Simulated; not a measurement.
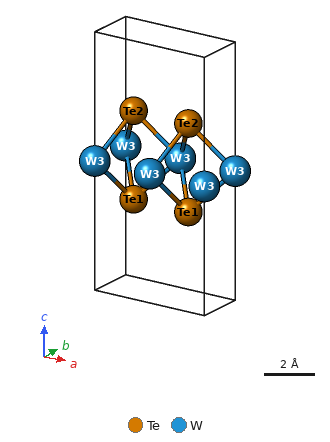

Figure 1. The structure as given in the input (ball-and-stick view of the 2 × 1 repeat of the cell, with the vacuum cut short, seen slightly off an axis; atoms are numbered from 1 in the order of the input). Near neighbours in the crystal (not all of them lie inside the picture): Te has 3 W at 2.73 Å; W has 6 Te at 2.73 Å.

# Single-point calculation, with input and output: WTe2

- system: WTe2 (P-6m2, 3 atoms in the cell)
- method: DFT, PBE, dispersion d3bj, plane waves, PAW, no spin polarisation

The structure derives from a Materials Project entry. Some settings of this run were made unusual or wrong on purpose. Figures and captions count atoms from 1; the log counts them from 0 in places.

### Input
```yaml
crystal:
  lattice:
    - [3.5093366829, 0.0, 0.0]
    - [-1.7546683414, 3.0391747178, 0.0]
    - [0.0, 0.0, 17.3504280572]
  atoms:
    - { symbol: Te, position: [0.3333333333, 0.6666666667, 0.8948511393] }
    - { symbol: Te, position: [0.3333333333, 0.6666666667, 0.1051488607] }
    - { symbol: W, position: [0.0, 0.0, 0.0] }
basis:
  ecutwfc: 420
kpoints:
  mp_grid: { grid: [12, 12, 2] }
hamiltonian:
  xc: pbe
  dispersion: d3bj
scf:
  occupations: { method: gaussian, width: 0.02 }
  mixing: { algorithm: anderson, beta: 0.001, ndim: 1 }
  max_iter: 100
output:
  forces: true
  eigenvalues: true
  stress: true
```

Run on 4 threads of Intel Xeon (Granite Rapids), 192 GiB of memory available, shared host.

Launch command:
```bash
dft run input.yaml --threads 4 --pin off --max-ram 10240MiB --backend cpu --events-out ev --progress --plain --runs-dir out
```

### What the program printed
```
Engine: dft, x86_64-unknown-linux-gnu
Pseudopotentials: kind: paw
Pseudopotential: Te, paw, valence charge 16, recommended cutoff 420 eV (normal), Te.paw
Pseudopotential: W, paw, valence charge 14, recommended cutoff 420 eV (normal), W.paw
Functional definition: PBE
  parameter kappa = 0.804
  parameter beta = 0.06672455060314922
  exchange = pbe_x(kappa = kappa, mu = beta*pi^2/3)
  correlation = pbe_c(beta = beta)
Crystal: 3 atoms, lattice volume = 185.051 Å³
Basis set: ecut = 420 eV, 3591 PW (Γ), exchange–correlation on 48×48×240 points (8 copies of the dense FFT grid, shifted against one another)
Bands: 28, of which v1, the nominal top of the filled ones, is band 23 counted from 1 (22 counted from 0)
Symmetry: 12 space group operations
Space group: P-6m2 (ITA 187), of the structure as read, at distance tolerance 5.7e-5 Å
k-points: 38 of 288 (time reversal used)
Non-local potential: Te, projectors of the file, l = 0: 2, l = 1: 2, l = 2: 2, l = 3: 2
Non-local potential: W, projectors of the file, l = 0: 3, l = 1: 2, l = 2: 2, l = 3: 1
PAW form: soft (Blöchl's): semilocal exchange-correlation on the pseudo side does not see the compensation charge
PAW one-centre angular grid: Te, 590 points (default); XC on 64 Gauss nodes
PAW one-centre angular grid: W, 590 points (default); XC on 64 Gauss nodes
Initial density: superposition of atomic densities (neutral atoms: chi_scale 0, normalization atom), corrected by the library's trained network
Initial wavefunctions: pseudopotential atomic-orbital guess
Functional: x = pbe(κ = 0.804, μ = 0.2195149727645171), c = pbe(β = 0.06672455060314922)
SCF iter   1: F=—  HF=-24346.082412 eV  |F-HF|=—  |Δ(HF+E_count)|=         —  Δρ=2.91e-3  dr2=7.77e-3  ethr=1.77e-3  ⟨swp⟩=10.0  Hψ=5685  notcnv=0
preconditioner: auto → Resta (q_TF=auto, 2.163 Å⁻¹)  ε∞=3.3  [insulator: Δε(μ)=1.216 eV  Ē_g=7.586 eV  σ=0.020 eV  W_gap=1.00  n_scr=28 (ndim 1)  ℏωp=11.6 eV  f_vac=0.574  D(μ)=0.00/eV (n_scr^D=0)  ε∞_Penn≈3.3  vacuum switching on, ρ_ref=4.2e-3 e/Å³]
SCF iter   2: F=—  HF=-24346.081192 eV  |F-HF|=—  |Δ(HF+E_count)|=   1.22e-3  Δρ=2.90e-3  dr2=7.83e-3  ethr=1.69e-5  ⟨swp⟩=2.1  Hψ=2256  notcnv=0  defer=13
SCF iter   3: F=—  HF=-24346.081212 eV  |F-HF|=—  |Δ(HF+E_count)|=   2.04e-5  Δρ=2.90e-3  dr2=7.82e-3  ethr=1.69e-5  ⟨swp⟩=1.0  Hψ=1026  notcnv=0  defer=13
SCF iter   4: F=—  HF=-24346.081227 eV  |F-HF|=—  |Δ(HF+E_count)|=   1.46e-5  Δρ=2.90e-3  dr2=7.80e-3  ethr=1.69e-5  ⟨swp⟩=1.0  Hψ=1026  notcnv=0
automatic band count: iteration 4 solves 27 bands in place of 28: the levels show a gap, and the empty bands left out lie too high to hold charge; the band table lists the bands solved (type scf.n_extra_bands for more)
SCF iter   5: F=—  HF=-24346.081238 eV  |F-HF|=—  |Δ(HF+E_count)|=   1.11e-5  Δρ=2.90e-3  dr2=7.79e-3  ethr=1.69e-5  ⟨swp⟩=1.0  Hψ=1026  notcnv=0
SCF iter   6: F=—  HF=-24346.081253 eV  |F-HF|=—  |Δ(HF+E_count)|=   1.56e-5  Δρ=2.89e-3  dr2=7.78e-3  ethr=1.69e-5  ⟨swp⟩=1.0  Hψ=1026  notcnv=0
SCF iter   7: F=—  HF=-24346.081265 eV  |F-HF|=—  |Δ(HF+E_count)|=   1.19e-5  Δρ=2.89e-3  dr2=7.76e-3  ethr=1.69e-5  ⟨swp⟩=1.0  Hψ=1026  notcnv=0
SCF iter   8: F=—  HF=-24346.081277 eV  |F-HF|=—  |Δ(HF+E_count)|=   1.17e-5  Δρ=2.89e-3  dr2=7.75e-3  ethr=1.69e-5  ⟨swp⟩=1.0  Hψ=1026  notcnv=0
SCF iter   9: F=—  HF=-24346.081293 eV  |F-HF|=—  |Δ(HF+E_count)|=   1.62e-5  Δρ=2.88e-3  dr2=7.73e-3  ethr=1.68e-5  ⟨swp⟩=1.0  Hψ=1026  notcnv=0
SCF iter  10: F=—  HF=-24346.081305 eV  |F-HF|=—  |Δ(HF+E_count)|=   1.23e-5  Δρ=2.88e-3  dr2=7.72e-3  ethr=1.68e-5  ⟨swp⟩=1.0  Hψ=1026  notcnv=0
SCF iter  11: F=—  HF=-24346.081318 eV  |F-HF|=—  |Δ(HF+E_count)|=   1.28e-5  Δρ=2.88e-3  dr2=7.71e-3  ethr=1.68e-5  ⟨swp⟩=1.0  Hψ=1026  notcnv=0
SCF iter  12: F=—  HF=-24346.081330 eV  |F-HF|=—  |Δ(HF+E_count)|=   1.21e-5  Δρ=2.88e-3  dr2=7.69e-3  ethr=1.68e-5  ⟨swp⟩=1.0  Hψ=1026  notcnv=0
SCF iter  13: F=—  HF=-24346.081345 eV  |F-HF|=—  |Δ(HF+E_count)|=   1.52e-5  Δρ=2.87e-3  dr2=7.68e-3  ethr=1.67e-5  ⟨swp⟩=1.0  Hψ=1026  notcnv=0
SCF iter  14: F=—  HF=-24346.081358 eV  |F-HF|=—  |Δ(HF+E_count)|=   1.27e-5  Δρ=2.87e-3  dr2=7.66e-3  ethr=1.67e-5  ⟨swp⟩=1.0  Hψ=1026  notcnv=0
SCF iter  15: F=—  HF=-24346.081374 eV  |F-HF|=—  |Δ(HF+E_count)|=   1.57e-5  Δρ=2.87e-3  dr2=7.65e-3  ethr=1.67e-5  ⟨swp⟩=1.0  Hψ=1026  notcnv=0
SCF iter  16: F=—  HF=-24346.081388 eV  |F-HF|=—  |Δ(HF+E_count)|=   1.38e-5  Δρ=2.87e-3  dr2=7.63e-3  ethr=1.66e-5  ⟨swp⟩=1.0  Hψ=1026  notcnv=0
SCF iter  17: F=—  HF=-24346.081402 eV  |F-HF|=—  |Δ(HF+E_count)|=   1.41e-5  Δρ=2.86e-3  dr2=7.62e-3  ethr=1.66e-5  ⟨swp⟩=1.0  Hψ=1026  notcnv=0
SCF iter  18: F=—  HF=-24346.081413 eV  |F-HF|=—  |Δ(HF+E_count)|=   1.16e-5  Δρ=2.86e-3  dr2=7.61e-3  ethr=1.66e-5  ⟨swp⟩=1.0  Hψ=1026  notcnv=0
SCF iter  19: F=—  HF=-24346.081426 eV  |F-HF|=—  |Δ(HF+E_count)|=   1.26e-5  Δρ=2.86e-3  dr2=7.59e-3  ethr=1.65e-5  ⟨swp⟩=1.0  Hψ=1026  notcnv=0
SCF iter  20: F=—  HF=-24346.081439 eV  |F-HF|=—  |Δ(HF+E_count)|=   1.29e-5  Δρ=2.86e-3  dr2=7.58e-3  ethr=1.65e-5  ⟨swp⟩=1.0  Hψ=1026  notcnv=0
SCF iter  21: F=—  HF=-24346.081451 eV  |F-HF|=—  |Δ(HF+E_count)|=   1.19e-5  Δρ=2.85e-3  dr2=7.56e-3  ethr=1.65e-5  ⟨swp⟩=1.0  Hψ=1026  notcnv=0
SCF iter  22: F=—  HF=-24346.081464 eV  |F-HF|=—  |Δ(HF+E_count)|=   1.29e-5  Δρ=2.85e-3  dr2=7.55e-3  ethr=1.64e-5  ⟨swp⟩=1.0  Hψ=1026  notcnv=0
SCF iter  23: F=—  HF=-24346.081478 eV  |F-HF|=—  |Δ(HF+E_count)|=   1.48e-5  Δρ=2.85e-3  dr2=7.54e-3  ethr=1.64e-5  ⟨swp⟩=1.0  Hψ=1026  notcnv=0
SCF iter  24: F=—  HF=-24346.081492 eV  |F-HF|=—  |Δ(HF+E_count)|=   1.37e-5  Δρ=2.85e-3  dr2=7.52e-3  ethr=1.64e-5  ⟨swp⟩=1.0  Hψ=1026  notcnv=0
SCF iter  25: F=—  HF=-24346.081504 eV  |F-HF|=—  |Δ(HF+E_count)|=   1.23e-5  Δρ=2.84e-3  dr2=7.51e-3  ethr=1.64e-5  ⟨swp⟩=1.0  Hψ=1026  notcnv=0
SCF iter  26: F=—  HF=-24346.081519 eV  |F-HF|=—  |Δ(HF+E_count)|=   1.41e-5  Δρ=2.84e-3  dr2=7.50e-3  ethr=1.63e-5  ⟨swp⟩=1.0  Hψ=1026  notcnv=0
SCF iter  27: F=—  HF=-24346.081532 eV  |F-HF|=—  |Δ(HF+E_count)|=   1.38e-5  Δρ=2.84e-3  dr2=7.48e-3  ethr=1.63e-5  ⟨swp⟩=1.0  Hψ=1026  notcnv=0
SCF iter  28: F=—  HF=-24346.081546 eV  |F-HF|=—  |Δ(HF+E_count)|=   1.32e-5  Δρ=2.83e-3  dr2=7.47e-3  ethr=1.63e-5  ⟨swp⟩=1.0  Hψ=1027  notcnv=0
SCF iter  29: F=—  HF=-24346.081558 eV  |F-HF|=—  |Δ(HF+E_count)|=   1.29e-5  Δρ=2.83e-3  dr2=7.45e-3  ethr=1.62e-5  ⟨swp⟩=1.0  Hψ=1026  notcnv=0
SCF iter  30: F=—  HF=-24346.081573 eV  |F-HF|=—  |Δ(HF+E_count)|=   1.43e-5  Δρ=2.83e-3  dr2=7.44e-3  ethr=1.62e-5  ⟨swp⟩=1.0  Hψ=1026  notcnv=0
SCF iter  31: F=—  HF=-24346.081586 eV  |F-HF|=—  |Δ(HF+E_count)|=   1.36e-5  Δρ=2.83e-3  dr2=7.43e-3  ethr=1.62e-5  ⟨swp⟩=1.0  Hψ=1026  notcnv=0
SCF iter  32: F=—  HF=-24346.081606 eV  |F-HF|=—  |Δ(HF+E_count)|=   1.99e-5  Δρ=2.82e-3  dr2=7.42e-3  ethr=2.17e-6  ⟨swp⟩=6.6  Hψ=5856  notcnv=0
Mixer restart at iter 32: flushing history
automatic band count: iteration 32 solves 28 bands in place of 27: the mixing has stalled, and the SCF is to minimise its free energy, so it keeps every band
iteration 32: the SCF's residuals had fallen too slowly under its mixing. It goes on by minimising its free energy, and can end on another state than longer mixing would; under `scf.algorithm: density_mixing` no SCF does so, but by `scf.convergence.dm_fallback`
SCF iter  33: F=—  HF=-24346.089591 eV  |F-HF|=—  |Δ(HF+E_count)|=   7.98e-3  Δρ=3.52e-4  dr2=3.97e-4  ethr=2.17e-6  ⟨swp⟩=6.6  Hψ=8222  notcnv=0
SCF iter  34: F=—  HF=-24346.089479 eV  |F-HF|=—  |Δ(HF+E_count)|=   1.13e-4  Δρ=6.81e-5  dr2=2.36e-5  ethr=8.63e-7  ⟨swp⟩=5.0  Hψ=4510  notcnv=0
SCF iter  35: F=—  HF=-24346.089473 eV  |F-HF|=—  |Δ(HF+E_count)|=   5.89e-6  Δρ=1.18e-5  dr2=3.18e-7  ethr=5.14e-8  ⟨swp⟩=3.3  Hψ=3771  notcnv=0
SCF iter  36: F=-24346.089473 eV  HF=-24346.089473 eV  |F-HF|=1.19e-8  |Δ(HF+E_count)|=   9.93e-8  Δρ=2.05e-6  dr2=1.20e-8  ethr=2.17e-10  ⟨swp⟩=3.8  Hψ=4872  notcnv=0
SCF iter  37: F=-24346.089473 eV  HF=-24346.089473 eV  |F-HF|=1.19e-8  |Δ(HF+E_count)|=  7.28e-12  Δρ=2.05e-6  dr2=1.20e-8  ethr=2.60e-11  ⟨swp⟩=3.0  Hψ=4557  notcnv=0
SCF 1 converged in 37 iterations: F = -24346.089473 eV  dr2 = 1.20e-8
  greatest PAW one-centre occupation: 0.999 electrons in one spin orbital (limit 2), on the W atom at site 2 (counted from 0), in its partial waves of l = 0
```

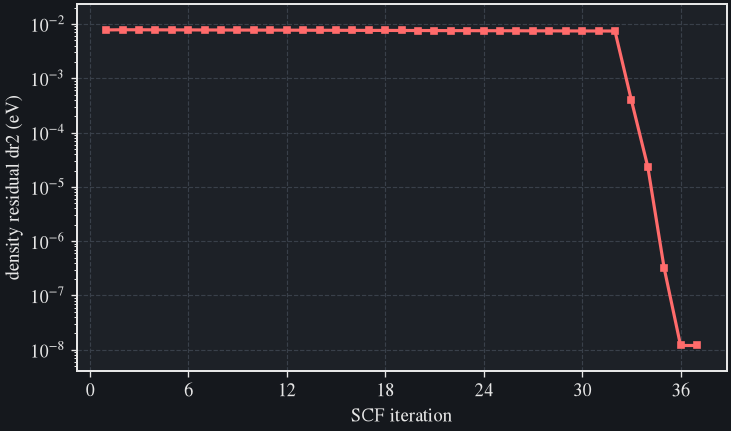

Figure 2. Convergence of the self-consistent field: density residual dr2 against the SCF iteration. The residual lingers near 8 × 10⁻³ from about step 1 to 32 before it falls again.

```
SCF converged after 37 iterations
Free energy (F): -24346.089473 eV
Harris-Foulkes:  -24346.089473 eV  (|F-HF|=1.19e-8)
Internal energy: -24346.089473 eV  (E = F + TS)
E sigma→0 (E₀):  -24346.089473 eV
Fermi energy:    3.048026 eV
--- Per-component energies (eV) ---
  E_band       = -1078.660882
  E_kinetic    = 813.202781
  E_local      = -26843.132873  (includes V_loc(G=0)·N_el)
  E_nonlocal   = -618.297441
  E_hartree    = 13452.027296
  E_xc         = -515.792924
  E_vxc        = -447.531697  (∫ρ·V_xc dr)
  E_paw        = -17888.508781  (= ΣΔE_a)
  E_vpaw       = -886.941780  (= ΣTr[D̂ρ^β])
  E_aug_tail   = -0.000398  (compensation charges beyond the density's cutoff)
  E_ewald      = 7255.583552
  E_disp       = -1.170685  (pairwise vdW)
  E_smearing   = -0.000000  (= −TS)
  E_closure    = 0.000000  (closes the sum)
  Σ components = -24346.089473   (vs F -24346.089473, Δ=0.00e0)
--- Forces (eV/Å), atoms counted from 1 ---
  atom   1  Te     0.00000000     0.00000000     0.00327698
  atom   2  Te    -0.00000000     0.00000000    -0.00327698
  atom   3  W     -0.00000000    -0.00000000     0.00000000
  max |Σ_I F_I| component: 3.70e-17 eV/Å
--- Stress (GPa, compression-positive) ---
       -0.002444      -0.000000       0.000000
       -0.000000      -0.002444       0.000000
        0.000000       0.000000      -0.028921
  P = ⅓ Tr σ = -0.0113 GPa (-0.113 kbar)
--- Band table (eV; the first three rows and the last of 38) ---
  k-point 0: bands = ["-71.3936", "-35.6703", "-35.6240", "-35.6240", "-34.1900", "-34.1900", "-34.1786", "-34.1786", "-34.1264", "-34.1264", "-34.1164", "-34.1128", "-34.1128", "-34.1081", "-10.6935", "-9.5426", "-3.2569", "0.3222", "0.6904", "0.6904", "1.6108", "1.6108", "1.8109", "5.6320", "5.6320", "5.8965", "5.8965", "6.2783"]
  k-point 1: bands = ["-71.3936", "-35.6703", "-35.6240", "-35.6240", "-34.1900", "-34.1900", "-34.1786", "-34.1786", "-34.1264", "-34.1264", "-34.1164", "-34.1128", "-34.1128", "-34.1081", "-10.6935", "-9.5426", "-3.2569", "0.3221", "0.6904", "0.6904", "1.6108", "1.6108", "1.8109", "5.6320", "5.6320", "5.8965", "5.8965", "6.3955"]
  k-point 2: bands = ["-71.3933", "-35.6716", "-35.6306", "-35.6260", "-34.1887", "-34.1886", "-34.1793", "-34.1777", "-34.1265", "-34.1252", "-34.1170", "-34.1123", "-34.1122", "-34.1074", "-10.5888", "-9.4735", "-3.1362", "0.1938", "0.4185", "0.7771", "1.4605", "1.5938", "1.8105", "5.2609", "5.2744", "5.6869", "5.7475", "6.5037"]
  k-point 37: bands = ["-71.3894", "-35.7027", "-35.6914", "-35.6896", "-34.1783", "-34.1770", "-34.1750", "-34.1640", "-34.1329", "-34.1326", "-34.1020", "-34.0971", "-34.0952", "-34.0945", "-8.0979", "-7.8962", "-2.6266", "-2.3804", "-1.7004", "-0.8446", "-0.7588", "0.4839", "2.4479", "3.6481", "4.4531", "5.3708", "6.6316", "7.0453"]
```

### Outcome

| quantity | value |
| --- | --- |
| outcome | converged |
| space group (tolerance 0.01 Å) | P-6m2 (187) |
| electrons treated | 46 |
| free energy | −24346.0895 eV |
| Fermi energy | 3.048 eV |
| gap on the k-point mesh | 1.20 eV |
| pressure | −0.01 GPa |
| largest force (length of the vector) | 0.003 eV/Å |
| wall time | 9.6 s (CPU time 36 s) |
| peak memory | 0.78 GiB |

### Remarks

This input holds a deliberate fault: mixing far too weak (`scf.mixing`). It hardly changed the energy here: the run converged to that of the sound run within 1 meV per atom.
